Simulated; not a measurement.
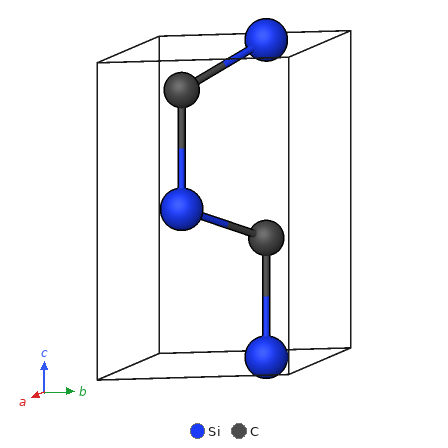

System: SiC, space group P6_3mc (No. 186). The picture shows the conventional cell.

Starting cell:
```
CELL_PARAMETERS angstrom
3.00503 0.00000 0.00000
-1.50252 2.60243 0.00000
0.00000 0.00000 4.92827
ATOMIC_POSITIONS crystal
Si 0.33333 0.66667 0.00461
Si 0.66667 0.33333 0.50461
C 0.33333 0.66667 0.38039
C 0.66667 0.33333 0.88039
```

Method: infrared-active and silent optical phonons at the zone centre of an insulator with atoms at rest in the given cell, intensity summed over the level, zero macroscopic field, imaginary frequencies are negative, field response on a mesh refined by the program; PAW. Level: PBEsol, no spin polarisation.

```tsv
setting	value
wave cutoff	420 eV
k mesh	12×12×6
occupations	fixed
pressure	18 GPa
```

What does the calculation give for the infrared spectrum of the zone-centre phonons?

The strongest infrared line is at 855.7 cm⁻¹, followed by 824.4 (58 % of it).

```
frequency (cm⁻¹)  degeneracy  infrared ((D/Å)²/amu)
           249.2           2                      0
           627.5           1                      0
           824.4           1                   47.6
           830.4           2                      0
           855.7           2                   81.8
           896.9           1                      0
```

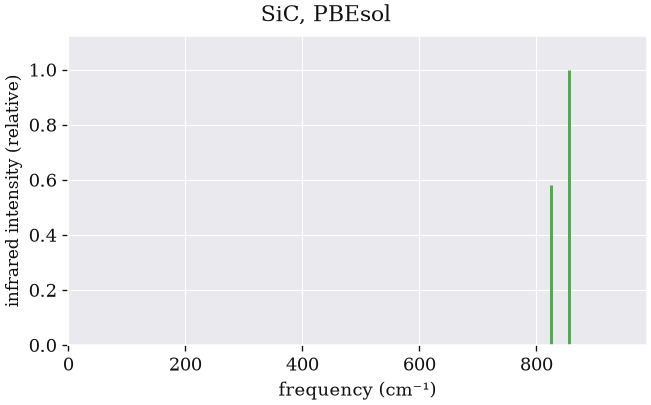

The spectrum is scaled to its strongest line. These are zero-field (TO) frequencies; inactive modes don't show.

Run time: the PBEsol phonon run behind this took 68 s of wall time on one thread of Intel Xeon 6975P-C (Granite Rapids), with a peak memory of 0.8 GiB. Launch command: `dft run input.yaml --threads 1 --pin off --max-ram 3072MiB --backend cpu --events-out ev --progress --plain --runs-dir out`. The host was shared, and the program was a development build.
